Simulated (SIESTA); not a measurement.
**Energy of TaTi along an even scaling of the cell**

System: TaTi (2 atoms in the cell).
Method: Kohn-Sham DFT of a periodic cell, PBEsol, PseudoDojo 0.4 standard, converted to PSML, no spin polarisation (SIESTA 5.4.2).

The 7 runs differ only in the geometry, by an even scaling of the cell at fixed fractional positions. The structure derives from a Materials Project entry.

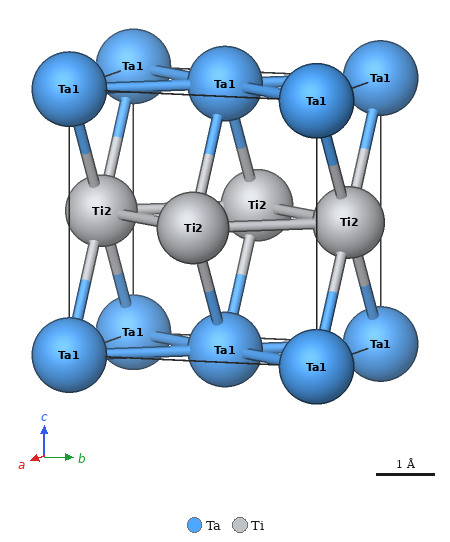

Figure 1. The structure of run 4 (ball-and-stick view of the cell 2 times as large as that of the calculation, set on its symmetry axes, seen slightly off an axis; atoms are numbered from 1 in the order of the input). An atom can appear more than once, as a periodic image.

## Input of run 4
```
SystemName                      TaTi
SystemLabel                     TaTi
NumberOfSpecies                 2
NumberOfAtoms                   2
%block ChemicalSpeciesLabel
  1  73 Ta
  2  22 Ti
%endblock ChemicalSpeciesLabel

LatticeConstant                 1.0 Ang
%block LatticeVectors
     1.6328756750    -2.2974926500     0.0000000000
     1.6328756750     2.2974926500     0.0000000000
     0.0000000000     0.0000000000     4.6841286900
%endblock LatticeVectors
AtomicCoordinatesFormat         Fractional
%block AtomicCoordinatesAndAtomicSpecies
     0.0000000000     0.0000000000     0.0000000000  1  Ta
     0.5000000000     0.5000000000     0.5000000000  2  Ti
%endblock AtomicCoordinatesAndAtomicSpecies

%block kgrid.MonkhorstPack
   10   0   0  0.0
    0  10   0  0.0
    0   0   6  0.0
%endblock kgrid.MonkhorstPack
XC.Functional                   GGA
XC.Authors                      PBEsol
PAO.BasisSize                   DZP
PAO.EnergyShift                 0.003 Ry
Mesh.Cutoff                     800 Ry
OccupationFunction              FD
ElectronicTemperature           0.05 eV
MaxSCFIterations                120
SCF.MustConverge                false
SCF.Mixer.Method                Pulay
SCF.Mixer.Weight                0.25
SCF.Mixer.History               8
SCF.DM.Tolerance                5.0e-05
SCF.H.Tolerance                 1.0e-03 eV
WriteForces                     true
Charge.Mulliken                 end
%block PAO.Basis
  Ta 5
  n=5 0 2
    3.138 0.000
  n=6 0 2
    7.687 0.000
  n=5 1 2
    3.782 0.000
  n=6 1 1
    7.687
  n=5 2 2
    7.138 0.000
  Ti 5
  n=3 0 2
    3.151 0.000
  n=4 0 2
    8.703 0.000
  n=3 1 2
    3.568 0.000
  n=4 1 1
    8.703
  n=3 2 2
    6.267 0.000
%endblock PAO.Basis
```

Command:
```bash
siesta < TaTi.fdf > TaTi.out 2>&1
```

Run 3 differs from it as follows:
```diff
-     1.6328756750    -2.2974926500     0.0000000000
-     1.6328756750     2.2974926500     0.0000000000
-     0.0000000000     0.0000000000     4.6841286900
+     1.6219164476    -2.2820727716     0.0000000000
+     1.6219164476     2.2820727716     0.0000000000
+     0.0000000000     0.0000000000     4.6526906375
```

## Results, with one run withheld

| run | volume per atom (Å³) | free energy per atom, from the lowest run given (meV) | pressure (GPa) |
| --- | --- | --- | --- |
| 1 | 16.518 | 9.95 | 6.46 |
| 2 | 16.870 | 0.00 | 2.70 |
| 3 | 17.221 | ? | ? |
| 4 | 17.573 | 2.76 | −3.80 |
| 5 | 17.924 | 14.36 | −6.69 |
| 6 | 18.276 | 31.89 | −9.25 |
| 7 | 18.627 | 54.85 | −11.64 |

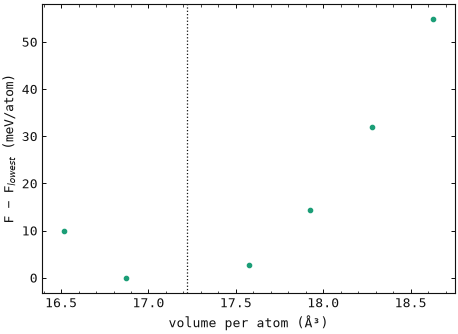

Figure 2. Free energy per atom of the runs given; the dotted line marks run 3.

What should run 3 give?

A cubic polynomial in V^(−2/3) (the Birch–Murnaghan form), fitted to the 6 runs given, misses them by at most 0.05 meV per atom. With x = V^(−2/3) − 0.14777 Å⁻², it reads F = 3.5822 − 4547.8 x + 8.7704e+05 x² − 1.92e+06 x³ (meV per atom). At run 3 it gives −2.19 meV per atom, and the run itself gives −2.18. The slope of the fit gives a pressure −dF/dV of −0.69 GPa there, and the run prints −0.66 GPa. The fit has its minimum at 17.147 Å³ per atom, where V d²F/dV² gives 162 GPa. Cell shape and fractional positions are held, so this is the stiffness under even scaling; the relaxed bulk modulus wasn't computed.

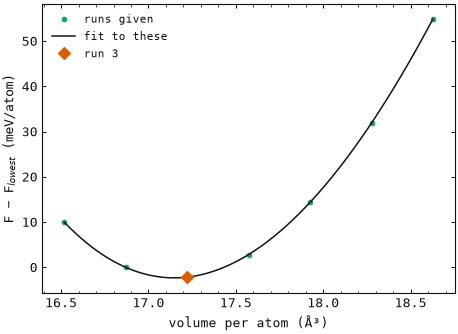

Figure 3. The fit and the withheld run.

## Some lines of the output (run 3)
```
[...]
outcell: Cell volume (Ang**3)        :     34.4423
stepf: Fermi-Dirac step function
siesta: Etot    =     -3377.768785
siesta: FreeEng =     -3377.796993
        iscf     Eharris(eV)        E_KS(eV)     FreeEng(eV)     dDmax    Ef(eV) dHmax(eV)
siesta: E_KS(eV) =            -3384.0208
siesta: E_KS - E_eggbox =     -3384.0208
siesta: Etot    =     -3384.020773
siesta: FreeEng =     -3384.053875
siesta:         Fermi =      -6.287321
siesta: Cell volume =         34.442300 Ang**3
    Orbital volume contribution        =           2.764957 eV
```

Notes: Points of doubt noted for this run: mulliken charges of long orbitals. Spin–orbit coupling is left out, which matters for Ta. With a small basis of atomic orbitals these values can differ much from converged plane-wave results.

Cost: 7 timed runs behind this (PBEsol single point; inputs of 2 atoms) took 77 to 88 s of wall time each (median 82 s), on one thread of Arm Neoverse V2. Launch command of the longest: `siesta TaTi.fdf > TaTi.out 2>&1`. The hosts were shared with other jobs, which can slow a run.
